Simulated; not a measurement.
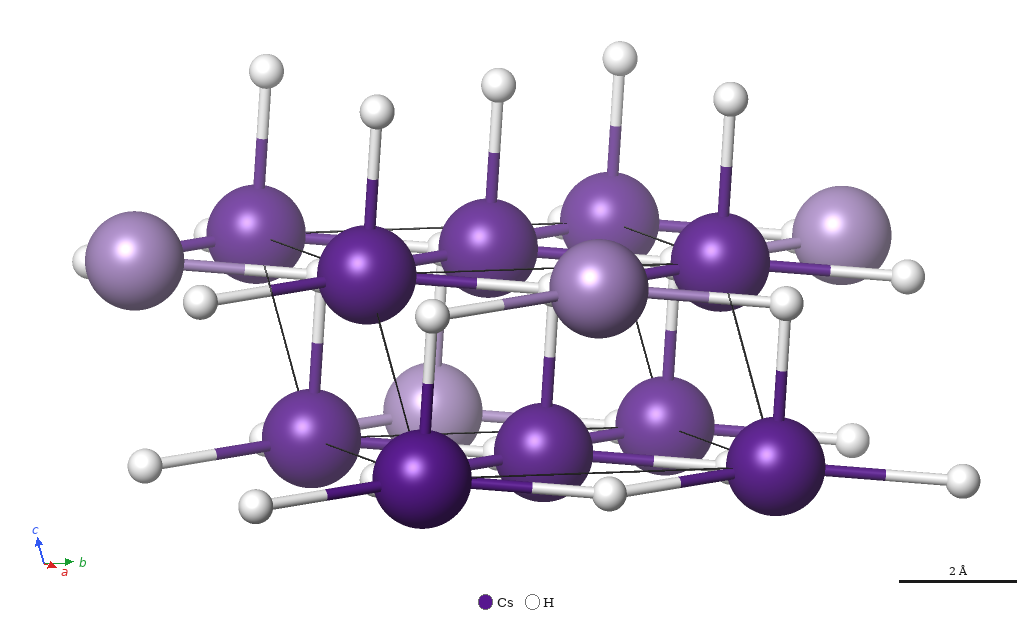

The image is a ball-and-stick drawing of a crystal, viewed slightly off an axis. The edges of the conventional unit cell are marked. Bonds that leave the box are completed with the atoms at their other ends, in fainter colours.

Cell dimensions are a = 6.376 Å, b = 6.376 Å, c = 4.509 Å, α = 90.00°, β = 135.00°, γ = 90.00°.

### Determine the stoichiometry.

CsH. The cell holds 2 Cs, 2 H, counting shared atoms by their share.

### State the lattice type.

Base-centred monoclinic.

### Which space group does it belong to?

Cm (No. 8), with Cs on 2a and H on 2a.

### How many bonds does each kind of atom form?

Coordination numbers from the bonds drawn: Cs 4 and H 4.

The starting point was a structure as deposited in the Crystallography Open Database. The cell was then strained or its atoms displaced on purpose. The program was used for an electronic-structure calculation on it.

At this level of theory the run's own cell isn't at rest (force components up to 0.6 eV/Å), so its distances can differ from those at equilibrium, the more so the softer the solid.

Timing: the r2SCAN single point behind this (2 atoms in its input) took 16 s of wall time on one thread of Arm Neoverse V1, with a peak memory of 0.52 GiB. Command: `dft run input.yaml --threads 1 --pin off --max-ram 2560MiB --backend cpu --events-out ev --progress --plain --runs-dir out`. The host was shared, so the time is rough. The program was a development build.
